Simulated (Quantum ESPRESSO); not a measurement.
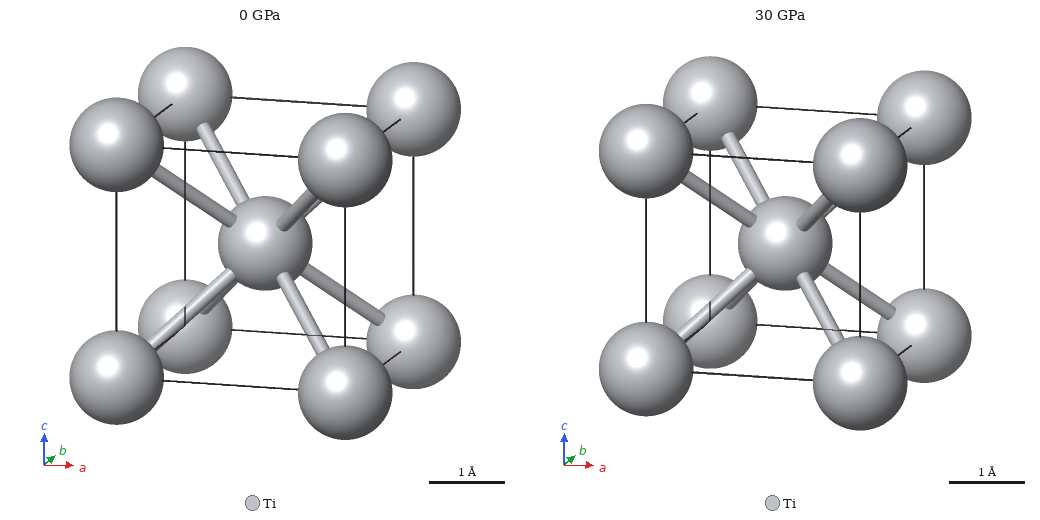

Ti, body-centred cubic (W type), space group Im-3m (No. 229), relaxed (cell and atoms) under a series of hydrostatic pressures; the conventional cell is drawn at the lowest and the highest, to one scale (sticks follow a distance rule). The start was a measured structure from the Crystallography Open Database. This isn't the form of Ti at room conditions, which is hcp.

Alike in all runs: Quantum ESPRESSO 7.5; functional PBEsol; potentials GBRV 1.5 PBEsol; cutoff 707 eV; k mesh 11 × 11 × 11 on the run's cell of 1 atom; occupations fermi-dirac, width 0.05 eV; no spin polarisation; no spin-orbit coupling.

| pressure (GPa) | volume (Å³/atom) | a (Å) |
| --- | --- | --- |
| 0.0 | 16.523 | 3.209 |
| 2.0 | 16.244 | 3.191 |
| 5.0 | ? | ? |
| 10.0 | 15.291 | 3.127 |
| 20.0 | 14.355 | 3.062 |
| 30.0 | 13.583 | 3.006 |

### What equation of state do the given rows imply, and what volume does it predict for the missing row?

The fit gives V0 = 16.52 Å³/atom, B0 = 116 GPa and B0′ = 3.0, which puts the volume at 5.0 GPa at 15.86 Å³/atom. The run gave volume 15.856 Å³/atom; a 3.165 Å.

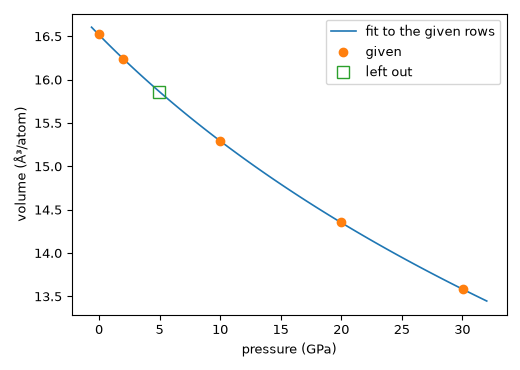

Volume against pressure, with the fit. The structure was kept in its own symmetry, so a change to another phase within this range wouldn't be seen.

Run times: 6 timed runs behind this (PBEsol cell relaxation) took 16 to 20 s of wall time each (median 19 s), on 2 MPI ranks of Arm Neoverse V1. Launch command: `OMP_NUM_THREADS=1 mpirun -n 2 pw.x -nk 2 -in pw.in > pw.out`. The hosts were shared with other jobs, which can slow a run.
